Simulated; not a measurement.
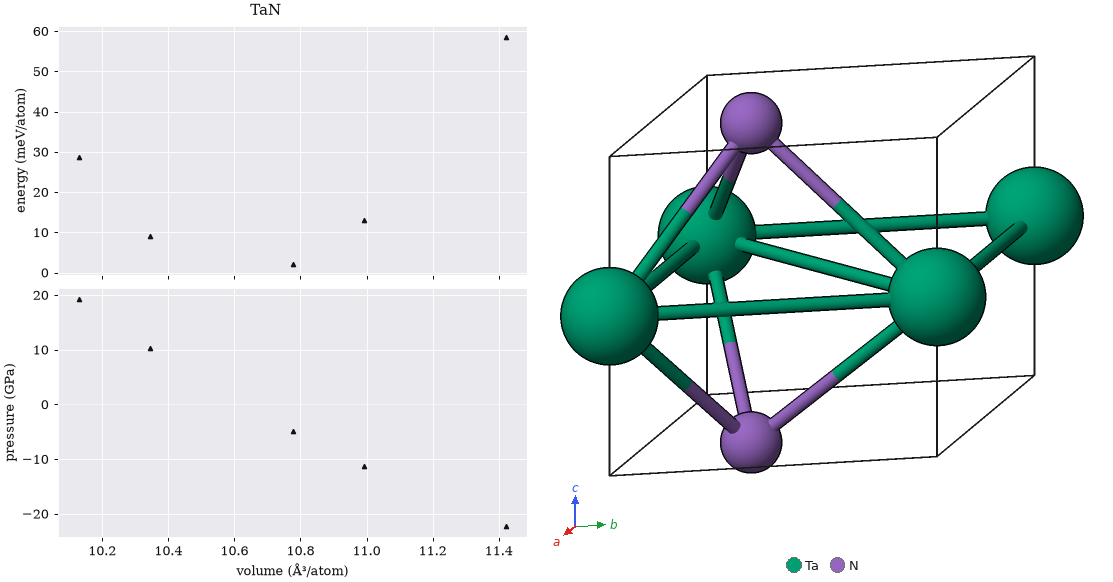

The picture above shows the energy and pressure against volume for TaN, space group P-6m2 (No. 187). The conventional cell is drawn beside the plot.

Cell as given: a = 2.938 Å, b = 2.938 Å, c = 2.883 Å, α = 90.00°, β = 90.00°, γ = 120.00°; 2 atoms.

Calculation: all-electron LAPW DFT, no spin polarisation; energies at scaled volumes of the given cell, shape and fractions fixed, counted from the fit's minimum, third-order Birch-Murnaghan fit. Level: PBEsol.

- k mesh: 10×10×9
- occupations: Fermi–Dirac
- smearing width: 0.05 eV
- potentials: all electron LAPW, scalar relativistic
- program settings: basis error eV/atom 0.0005

The points at volume 10.56 Å³/atom and 11.21 Å³/atom are left out of the plot. What values does the calculation give there?

```json
{"volume (Å³/atom)": "10.56", "energy (meV/atom)": "0.51", "pressure (GPa)": "2.38"}
{"volume (Å³/atom)": "11.21", "energy (meV/atom)": "32.09", "pressure (GPa)": "-16.99"}
```

Note: the atomic fractions, and in a volume scan the shape, are frozen while scaling, which makes layered, chain and framework solids too stiff.

Time and hardware: the PBEsol equation of state behind this (2 atoms in its input) took 3.5 min on one thread of Arm Neoverse V2. The host was shared, so the time is rough. The program was a development build.
